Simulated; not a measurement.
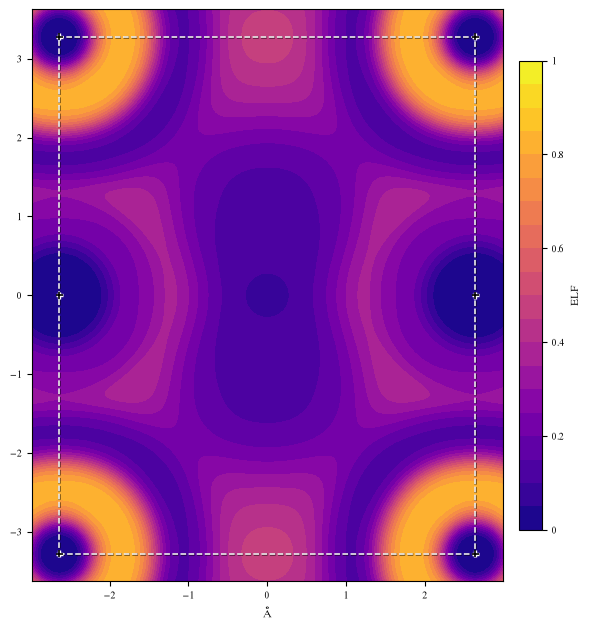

The electron localisation function on a plane through atoms (crosses mark nuclei in the plane).

Level of theory: DFT, LDA, PAW with the program's default frozen-core files, scalar-relativistic.

Candidates:
A. HgTe, a = 6.49 Å, b = 6.49 Å, c = 6.49 Å, α = 90.00°, β = 90.00°, γ = 90.00°. Space group F-43m.
B. MoS2, a = 3.07 Å, b = 3.07 Å, c = 12.29 Å, α = 90.00°, β = 90.00°, γ = 120.00°. Space group P6₃/mmc; changed on purpose from its base cell (equal xx and yy strain of -3 %, PAW files); not relaxed (largest force 1.5 eV/Å); computed pressure about 12 GPa in this cell; computed without spin polarisation.
C. LaZn, a = 5.28 Å, b = 5.28 Å, c = 6.56 Å, α = 90.00°, β = 90.00°, γ = 120.00°. Space group R-3m; changed on purpose from its base cell (equal xy, yz and zx shear strains of +1 %, PAW files); computed pressure about −4 GPa in this cell; computed without spin polarisation.

**Which system is this?**

Candidate C: LaZn on the (100) plane of the conventional cell, which holds La and Zn. La–Zn (3.28 Å): the ELF is about 0.15 at the midpoint (no localised pair shows between them).

Time and hardware: 3 timed runs behind this (inputs of 2 to 6 atoms) took 3.6 to 12 s of wall time each, on 1 to 2 threads of various Arm Neoverse and Intel Xeon processors. The hosts were shared with other jobs. The program was a development build.
